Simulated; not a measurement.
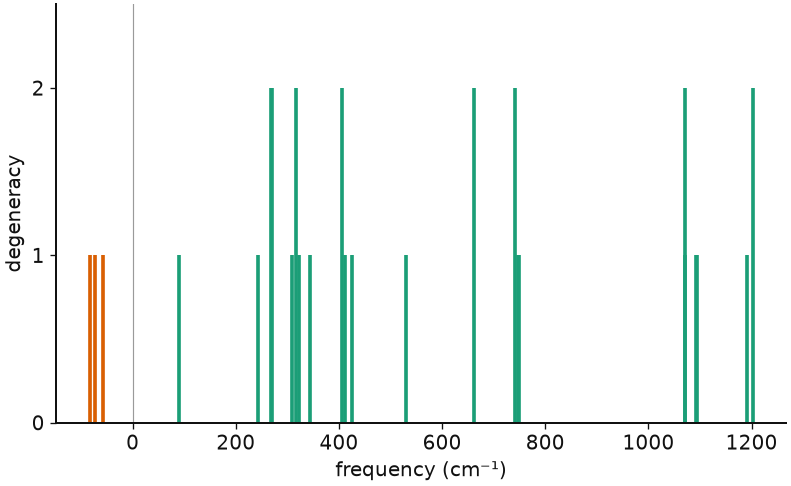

How it was computed, with an electronic-structure code: harmonic phonon frequencies at the zone centre with atoms at rest in the given cell, without the long-range term of polar modes, the three translations left out, imaginary frequencies are negative; plane waves with PAW datasets, Γ-centred k mesh. Level: PBE, no spin polarisation.

```json
{"setting": "wave cutoff", "value": "420 eV"}
{"setting": "k mesh", "value": "6×6×6"}
{"setting": "occupations", "value": "fixed"}
{"setting": "pressure", "value": "0 GPa"}
{"setting": "phonon method", "value": "linear response"}
```

Structure:
```
CELL_PARAMETERS angstrom
-4.50495 4.50495 2.63622
4.50495 -4.50495 2.63622
4.50495 4.50495 -2.63622
ATOMIC_POSITIONS crystal
Si 0.17692 0.17692 0.35384
Si 0.82308 0.17692 0.00000
Si 0.17692 0.82308 0.00000
Si 0.82308 0.82308 0.64616
O 0.50000 0.50000 0.50000
O 0.00000 0.50000 0.00000
O 0.50000 0.00000 0.00000
O 0.00000 0.00000 0.50000
O 0.00000 0.20946 0.20946
O 0.79054 0.00000 0.79054
O 0.20946 0.00000 0.20946
O 0.00000 0.79054 0.79054
```

Caption: Zone-centre optical phonon frequencies (the three acoustic modes are left out) for SiO₂, space group I4/mmm (No. 139). Imaginary frequencies are drawn as negative.

Three modes are imaginary, the softest at 83.6i cm⁻¹, so the structure is dynamically unstable. The highest mode lies at 1202.4 cm⁻¹ (without the field of polar modes).

The PBE phonon run behind this took 6.7 min of wall time on 4 threads of Arm Neoverse V1, with a peak memory of 4 GiB. Launch command: `dft run input.yaml --threads 4 --pin off --max-ram 12288MiB --backend cpu --events-out ev --progress --plain --runs-dir out`. The host was shared, so the time is rough. The program was a development build.
